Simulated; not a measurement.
**CaH₄SO₆: geometry relaxation (part 3 of 3)**

The same run, continued: CaH₄SO₆ (C2/c, 24 atoms in the cell); DFT PBEsol, scalar-relativistic, plane waves, PAW, no spin polarisation; cutoff 420 eV, 4×4×4 k-mesh, Gaussian smearing of 0.1 eV. The structure derives from an entry of the Crystallography Open Database.

Geometry of the input (Å; fractional positions):
```
3.1434  -7.6066  0.0000
3.1434  7.6066  0.0000
-2.3180  0.0000  5.1854
Ca 0.8285  0.1715  0.7500
Ca 0.1715  0.8285  0.2500
H  0.1668  0.3464  0.2578
H  0.6536  0.8332  0.2422
H  0.8332  0.6536  0.7422
H  0.3464  0.1668  0.7578
H  0.2356  0.2516  0.0872
H  0.7484  0.7644  0.4128
H  0.7644  0.7484  0.9128
H  0.2516  0.2356  0.5872
S  0.3274  0.6726  0.7500
S  0.6726  0.3274  0.2500
O  0.1844  0.4192  0.5871
O  0.5808  0.8156  0.9129
O  0.8156  0.5808  0.4129
O  0.4192  0.1844  0.0871
O  0.1903  0.6447  0.9101
O  0.3553  0.8097  0.5899
O  0.8097  0.3553  0.0899
O  0.6447  0.1903  0.4101
O  0.1397  0.2747  0.0763
O  0.7253  0.8603  0.4237
O  0.8603  0.7253  0.9237
O  0.2747  0.1397  0.5763
```

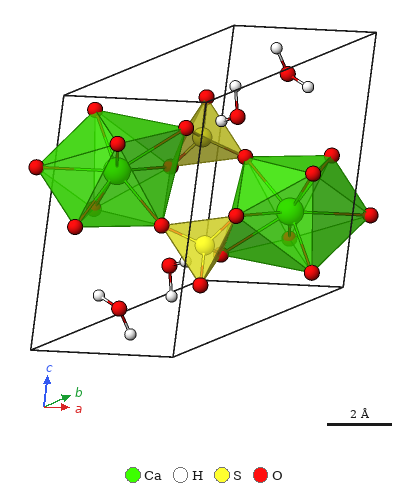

The geometry at step 4 of the log (polyhedral view of the reduced cell, seen at an oblique angle; polyhedra are completed across the faces of the cell).

### What the program printed, continued
```
--- Relaxed structure (6 steps of the walk, 6 accepted, 1 SCFs on fresh bases) ---
  F+E_penalty+E_count = -12222.35073655 eV   max|allowed force component| = 2.579e-2 eV/Å   (the final SCF, on the basis selected at the relaxed cell)
  cell:  # Å, volume = 241.7567 Å³
    - [3.1434825852748287, -7.498743944473215, -0.013397272170772653]
    - [3.1434825852748287, 7.498743944473215, -0.013397272170772691]
    - [-2.3401259393708886, -1.0526466120790799e-17, 5.1379836216008785]
  atoms:
    - { symbol: Ca, position: [0.8323215210208821, 0.16767847897911806, 0.75] }
    - { symbol: Ca, position: [0.16767847897911814, 0.8323215210208821, 0.25] }
    - { symbol: H, position: [0.16937843593459423, 0.34484384140899565, 0.26138396105113015] }
    - { symbol: H, position: [0.6551561585910043, 0.8306215640654059, 0.23861603894886982] }
    - { symbol: H, position: [0.830621564065406, 0.6551561585910044, 0.7386160389488697] }
    - { symbol: H, position: [0.3448438414089957, 0.16937843593459428, 0.7613839610511303] }
    - { symbol: H, position: [0.24150504827153468, 0.24773902321764735, 0.08838428353575623] }
    - { symbol: H, position: [0.7522609767823528, 0.7584949517284655, 0.41161571646424383] }
    - { symbol: H, position: [0.7584949517284654, 0.7522609767823527, 0.9116157164642437] }
    - { symbol: H, position: [0.24773902321764726, 0.2415050482715346, 0.5883842835357561] }
    - { symbol: S, position: [0.3288022048756607, 0.6711977951243392, 0.75] }
    - { symbol: S, position: [0.6711977951243393, 0.3288022048756608, 0.25] }
    - { symbol: O, position: [0.18266769309789324, 0.4124328146231342, 0.5798082546903716] }
    - { symbol: O, position: [0.5875671853768657, 0.8173323069021067, 0.9201917453096281] }
    - { symbol: O, position: [0.8173323069021067, 0.5875671853768657, 0.4201917453096284] }
    - { symbol: O, position: [0.4124328146231342, 0.1826676930978932, 0.07980825469037163] }
    - { symbol: O, position: [0.18636783431409176, 0.6408600309899501, 0.9083192015213749] }
    - { symbol: O, position: [0.35913996901004985, 0.8136321656859083, 0.5916807984786251] }
    - { symbol: O, position: [0.8136321656859082, 0.35913996901004985, 0.09168079847862522] }
    - { symbol: O, position: [0.6408600309899501, 0.18636783431409176, 0.40831920152137485] }
    - { symbol: O, position: [0.14477561481243242, 0.2801203477061628, 0.0795968086442448] }
    - { symbol: O, position: [0.7198796522938373, 0.8552243851875674, 0.42040319135575516] }
    - { symbol: O, position: [0.8552243851875674, 0.7198796522938373, 0.9204031913557552] }
    - { symbol: O, position: [0.2801203477061628, 0.14477561481243242, 0.5795968086442449] }
```

### Trajectory as extended XYZ (Å, eV, eV/Å), 7 frames, from step=1 to step=7
```
24
Lattice="3.1434 -7.6066 0.0000 3.1434 7.6066 0.0000 -2.3180 0.0000 5.1854" Properties=species:S:1:pos:R:3:forces:R:3 step=1 energy=-12221.90374 pressure_GPa=2.69
Ca    1.4049   -4.9981    3.8890    0.0000  -0.2872   0.0000
Ca    2.5639    4.9981    1.2963    0.0000   0.2872   0.0000
H     1.0156    1.3661    1.3368    0.0303  -0.3069  -0.5679
H     4.1123    1.3661    1.2559   -0.0303  -0.3069   0.5679
H     2.9533   -1.3661    3.8486   -0.0303   0.3069   0.5679
H    -0.1434   -1.3661    3.9295    0.0303   0.3069  -0.5679
H     1.3294    0.1212    0.4522    0.5647  -2.7221   0.1687
H     3.7985    0.1212    2.1405   -0.5647  -2.7221  -0.1687
H     2.6395   -0.1212    4.7332   -0.5647   2.7221  -0.1687
H     0.1704   -0.1212    3.0449    0.5647   2.7221   0.1687
S     1.4049    2.6258    3.8890    0.0000  -0.2370   0.0000
S     2.5639   -2.6258    1.2963    0.0000   0.2370   0.0000
O     0.5365    1.7865    3.0443   -0.6407  -0.4675  -0.6786
O     2.2734    1.7865    4.7337    0.6407  -0.4675   0.6786
O     3.4324   -1.7865    2.1410    0.6407   0.4675   0.6786
O     1.6955   -1.7865    0.4516   -0.6407   0.4675  -0.6786
O     0.5152    3.4566    4.7192   -0.5561   0.5578   0.3970
O     2.2947    3.4566    3.0589    0.5561   0.5578  -0.3970
O     3.4537   -3.4566    0.4662    0.5561  -0.5578  -0.3970
O     1.6742   -3.4566    2.1265   -0.5561  -0.5578   0.3970
O     1.1258    1.0264    0.3956   -0.6740   3.1291   0.4782
O     4.0021    1.0264    2.1970    0.6740   3.1291  -0.4782
O     2.8431   -1.0264    4.7897    0.6740  -3.1291  -0.4782
O    -0.0332   -1.0264    2.9883   -0.6740  -3.1291   0.4782
24
Lattice="3.1188 -7.5530 -0.0109 3.1188 7.5530 -0.0109 -2.3178 0.0000 5.1520" Properties=species:S:1:pos:R:3:forces:R:3 step=2 energy=-12222.30136 pressure_GPa=1.61
Ca    1.3804   -4.9990    3.8531    0.0000  -0.0173   0.0000
Ca    2.5393    4.9990    1.2771    0.0000   0.0173   0.0000
H     0.9761    1.3463    1.3532    0.0625  -0.0486  -0.1569
H     4.1026    1.3463    1.2009   -0.0625  -0.0486   0.1569
H     2.9437   -1.3463    3.7769   -0.0625   0.0486   0.1569
H    -0.1829   -1.3463    3.9292    0.0625   0.0486  -0.1569
H     1.2789    0.0883    0.4547    0.1435  -0.6138   0.0523
H     3.7998    0.0883    2.0995   -0.1435  -0.6138  -0.0523
H     2.6408   -0.0883    4.6754   -0.1435   0.6138  -0.0523
H     0.1200   -0.0883    3.0307    0.1435   0.6138   0.0523
S     1.3804    2.6142    3.8531    0.0000   0.1760   0.0000
S     2.5393   -2.6142    1.2771    0.0000  -0.1760   0.0000
O     0.5094    1.7741    2.9999   -0.4476  -0.3886  -0.3988
O     2.2514    1.7741    4.7062    0.4476  -0.3886   0.3988
O     3.4103   -1.7741    2.1303    0.4476   0.3886   0.3988
O     1.6684   -1.7741    0.4239   -0.4476   0.3886  -0.3988
O     0.4833    3.4509    4.6804   -0.2238   0.1628   0.0964
O     2.2775    3.4509    3.0257    0.2238   0.1628  -0.0964
O     3.4365   -3.4509    0.4497    0.2238  -0.1628  -0.0964
O     1.6422   -3.4509    2.1044   -0.2238  -0.1628   0.0964
O     1.1431    1.0477    0.4175   -0.1963   0.6017   0.1347
O     3.9356    1.0477    2.1367    0.1963   0.6017  -0.1347
O     2.7766   -1.0477    4.7127    0.1963  -0.6017  -0.1347
O    -0.0158   -1.0477    2.9934   -0.1963  -0.6017   0.1347
24
Lattice="3.1308 -7.5530 -0.0080 3.1308 7.5530 -0.0080 -2.3218 0.0000 5.1308" Properties=species:S:1:pos:R:3:forces:R:3 step=3 energy=-12222.35563 pressure_GPa=0.61
Ca    1.3895   -5.0034    3.8402    0.0000  -0.0649   0.0000
Ca    2.5503    5.0034    1.2748    0.0000   0.0649   0.0000
H     0.9944    1.3322    1.3526   -0.0037  -0.0195  -0.0914
H     4.1062    1.3322    1.1969    0.0037  -0.0195   0.0914
H     2.9454   -1.3322    3.7623    0.0037   0.0195   0.0914
H    -0.1664   -1.3322    3.9180   -0.0037   0.0195  -0.0914
H     1.2859    0.0635    0.4576    0.0502  -0.1138  -0.0024
H     3.8148    0.0635    2.0919   -0.0502  -0.1138   0.0024
H     2.6539   -0.0635    4.6573   -0.0502   0.1138   0.0024
H     0.1250   -0.0635    3.0230    0.0502   0.1138  -0.0024
S     1.3895    2.5938    3.8402    0.0000   0.1109   0.0000
S     2.5503   -2.5938    1.2748    0.0000  -0.1109   0.0000
O     0.5153    1.7519    2.9809   -0.2284  -0.1759  -0.1703
O     2.2636    1.7519    4.6994    0.2284  -0.1759   0.1703
O     3.4245   -1.7519    2.1340    0.2284   0.1759   0.1703
O     1.6762   -1.7519    0.4155   -0.2284   0.1759  -0.1703
O     0.4875    3.4335    4.6650   -0.1197   0.0621   0.0285
O     2.2914    3.4335    3.0153    0.1197   0.0621  -0.0285
O     3.4523   -3.4335    0.4499    0.1197  -0.0621  -0.0285
O     1.6484   -3.4335    2.0996   -0.1197  -0.0621   0.0285
O     1.1229    1.0306    0.4142   -0.0300   0.1147   0.0696
O     3.9778    1.0306    2.1353    0.0300   0.1147  -0.0696
O     2.8169   -1.0306    4.7007    0.0300  -0.1147  -0.0696
O    -0.0380   -1.0306    2.9796   -0.0300  -0.1147   0.0696
24
Lattice="3.1442 -7.5300 -0.0084 3.1442 7.5300 -0.0084 -2.3324 0.0000 5.1252" Properties=species:S:1:pos:R:3:forces:R:3 step=4 energy=-12222.36949 pressure_GPa=-0.08
Ca    1.3949   -4.9979    3.8356    0.0000  -0.0390   0.0000
Ca    2.5611    4.9979    1.2729    0.0000   0.0390   0.0000
H     0.9955    1.3155    1.3426    0.0050   0.0076  -0.0450
H     4.1267    1.3155    1.2032   -0.0050   0.0076   0.0450
H     2.9605   -1.3155    3.7659   -0.0050  -0.0076   0.0450
H    -0.1707   -1.3155    3.9053    0.0050  -0.0076  -0.0450
H     1.3283    0.0523    0.4519   -0.0125   0.0292  -0.0177
H     3.7940    0.0523    2.0940    0.0125   0.0292   0.0177
H     2.6278   -0.0523    4.6566    0.0125  -0.0292   0.0177
H     0.1620   -0.0523    3.0145   -0.0125  -0.0292  -0.0177
S     1.3949    2.5729    3.8356    0.0000   0.0929   0.0000
S     2.5611   -2.5729    1.2729    0.0000  -0.0929   0.0000
O     0.5185    1.7292    2.9700   -0.0524  -0.0215   0.0025
O     2.2714    1.7292    4.7011    0.0524  -0.0215  -0.0025
O     3.4376   -1.7292    2.1385    0.0524   0.0215  -0.0025
O     1.6847   -1.7292    0.4074   -0.0524   0.0215   0.0025
O     0.4873    3.4145    4.6573   -0.0167  -0.0234  -0.0417
O     2.3026    3.4145    3.0139    0.0167  -0.0234   0.0417
O     3.4688   -3.4145    0.4512    0.0167   0.0234   0.0417
O     1.6535   -3.4145    2.0946   -0.0167   0.0234  -0.0417
O     1.1350    1.0183    0.4061    0.0117  -0.0228   0.0418
O     3.9873    1.0183    2.1398   -0.0117  -0.0228  -0.0418
O     2.8211   -1.0183    4.7024   -0.0117   0.0228  -0.0418
O    -0.0312   -1.0183    2.9687    0.0117   0.0228   0.0418
24
Lattice="3.1457 -7.5105 -0.0148 3.1457 7.5105 -0.0148 -2.3441 0.0000 5.1403" Properties=species:S:1:pos:R:3:forces:R:3 step=5 energy=-12222.37076 pressure_GPa=-0.14
Ca    1.3876   -4.9881    3.8404    0.0000  -0.0185   0.0000
Ca    2.5597    4.9881    1.2703    0.0000   0.0185   0.0000
H     1.0090    1.3192    1.3346    0.0010  -0.0505  -0.0544
H     4.1104    1.3192    1.2059   -0.0010  -0.0505   0.0544
H     2.9383   -1.3192    3.7760   -0.0010   0.0505   0.0544
H    -0.1630   -1.3192    3.9048    0.0010   0.0505  -0.0544
H     1.3345    0.0457    0.4435   -0.0164   0.0600   0.0224
H     3.7849    0.0457    2.0970    0.0164   0.0600  -0.0224
H     2.6128   -0.0457    4.6671    0.0164  -0.0600  -0.0224
H     0.1624   -0.0457    3.0136   -0.0164  -0.0600   0.0224
S     1.3876    2.5729    3.8404    0.0000   0.0156   0.0000
S     2.5597   -2.5729    1.2703    0.0000  -0.0156   0.0000
O     0.5136    1.7285    2.9728   -0.0302  -0.0182  -0.0344
O     2.2616    1.7285    4.7079    0.0302  -0.0182   0.0344
O     3.4337   -1.7285    2.1378    0.0302   0.0182   0.0344
O     1.6857   -1.7285    0.4027   -0.0302   0.0182  -0.0344
O     0.4745    3.4131    4.6566   -0.0148   0.0083   0.0009
O     2.3008    3.4131    3.0242    0.0148   0.0083  -0.0009
O     3.4728   -3.4131    0.4541    0.0148  -0.0083  -0.0009
O     1.6465   -3.4131    2.0865   -0.0148  -0.0083   0.0009
O     1.1437    1.0134    0.4001    0.0120  -0.0045   0.0389
O     3.9756    1.0134    2.1404   -0.0120  -0.0045  -0.0389
O     2.8036   -1.0134    4.7106   -0.0120   0.0045  -0.0389
O    -0.0283   -1.0134    2.9702    0.0120   0.0045   0.0389
24
Lattice="3.1435 -7.4987 -0.0134 3.1435 7.4987 -0.0134 -2.3401 0.0000 5.1380" Properties=species:S:1:pos:R:3:forces:R:3 step=6 energy=-12222.37469 pressure_GPa=0.01
Ca    1.3884   -4.9840    3.8401    0.0000   0.0093   0.0000
Ca    2.5585    4.9840    1.2711    0.0000  -0.0093   0.0000
H     1.0048    1.3158    1.3361    0.0007  -0.0019   0.0158
H     4.1121    1.3158    1.2061   -0.0007  -0.0019  -0.0158
H     2.9421   -1.3158    3.7751   -0.0007   0.0019  -0.0158
H    -0.1653   -1.3158    3.9051    0.0007   0.0019   0.0158
H     1.3311    0.0467    0.4476    0.0086   0.0073   0.0097
H     3.7858    0.0467    2.0946   -0.0086   0.0073  -0.0097
H     2.6157   -0.0467    4.6636   -0.0086  -0.0073  -0.0097
H     0.1610   -0.0467    3.0166    0.0086  -0.0073   0.0097
S     1.3884    2.5675    3.8401    0.0000   0.0159   0.0000
S     2.5585   -2.5675    1.2711    0.0000  -0.0159   0.0000
O     0.5139    1.7229    2.9711   -0.0020   0.0101   0.0112
O     2.2629    1.7229    4.7091    0.0020   0.0101  -0.0112
O     3.4330   -1.7229    2.1401    0.0020  -0.0101  -0.0112
O     1.6839   -1.7229    0.4021   -0.0020  -0.0101   0.0112
O     0.4748    3.4081    4.6558    0.0066  -0.0153  -0.0172
O     2.3020    3.4081    3.0243   -0.0066  -0.0153   0.0172
O     3.4720   -3.4081    0.4553   -0.0066   0.0153   0.0172
O     1.6449   -3.4081    2.0869    0.0066   0.0153  -0.0172
O     1.1494    1.0149    0.4033   -0.0071  -0.0091  -0.0243
O     3.9675    1.0149    2.1389    0.0071  -0.0091   0.0243
O     2.7975   -1.0149    4.7079    0.0071   0.0091   0.0243
O    -0.0207   -1.0149    2.9723   -0.0071   0.0091  -0.0243
24
Lattice="3.1435 -7.4987 -0.0134 3.1435 7.4987 -0.0134 -2.3401 0.0000 5.1380" Properties=species:S:1:pos:R:3:forces:R:3 step=7 energy=-12222.35074 pressure_GPa=-0.15
Ca    1.3884   -4.9840    3.8401    0.0000   0.0093   0.0000
Ca    2.5585    4.9840    1.2711    0.0000  -0.0093   0.0000
H     1.0048    1.3158    1.3361    0.0008  -0.0017   0.0167
H     4.1121    1.3158    1.2061   -0.0008  -0.0017  -0.0167
H     2.9421   -1.3158    3.7751   -0.0008   0.0017  -0.0167
H    -0.1653   -1.3158    3.9051    0.0008   0.0017   0.0167
H     1.3311    0.0467    0.4476    0.0086   0.0065   0.0099
H     3.7858    0.0467    2.0946   -0.0086   0.0065  -0.0099
H     2.6157   -0.0467    4.6636   -0.0086  -0.0065  -0.0099
H     0.1610   -0.0467    3.0166    0.0086  -0.0065   0.0099
S     1.3884    2.5675    3.8401    0.0000   0.0157   0.0000
S     2.5585   -2.5675    1.2711    0.0000  -0.0157   0.0000
O     0.5139    1.7229    2.9711   -0.0013   0.0113   0.0121
O     2.2629    1.7229    4.7091    0.0013   0.0113  -0.0121
O     3.4330   -1.7229    2.1401    0.0013  -0.0113  -0.0121
O     1.6839   -1.7229    0.4021   -0.0013  -0.0113   0.0121
O     0.4748    3.4081    4.6558    0.0074  -0.0160  -0.0180
O     2.3020    3.4081    3.0243   -0.0074  -0.0160   0.0180
O     3.4720   -3.4081    0.4553   -0.0074   0.0160   0.0180
O     1.6449   -3.4081    2.0869    0.0074   0.0160  -0.0180
O     1.1494    1.0149    0.4033   -0.0074  -0.0081  -0.0258
O     3.9675    1.0149    2.1389    0.0074  -0.0081   0.0258
O     2.7975   -1.0149    4.7079    0.0074   0.0081   0.0258
O    -0.0207   -1.0149    2.9723   -0.0074   0.0081  -0.0258
```

### Summary

```json
{"quantity": "outcome", "value": "converged"}
{"quantity": "space group (tolerance 0.01 Å)", "value": "C2/c (15)"}
{"quantity": "electrons treated", "value": "112"}
{"quantity": "free energy", "value": "−12222.3507 eV"}
{"quantity": "Fermi energy", "value": "5.135 eV"}
{"quantity": "gap on the k-point mesh", "value": "5.82 eV"}
{"quantity": "pressure", "value": "−0.15 GPa"}
{"quantity": "final volume", "value": "241.76 Å³"}
{"quantity": "largest force (length of the vector) at the end", "value": "0.028 eV/Å"}
{"quantity": "final cell", "value": "a = 8.131 Å, b = 8.131 Å, c = 5.646 Å, α = 99.31°, β = 99.31°, γ = 134.51°"}
{"quantity": "hardware", "value": "8 threads of Intel Xeon @ 2.50GHz (Skylake/Cascade Lake), 189 GiB of memory available, shared host"}
{"quantity": "wall time", "value": "67 s (CPU time 7.4 min)"}
{"quantity": "peak memory", "value": "1.4 GiB"}
```
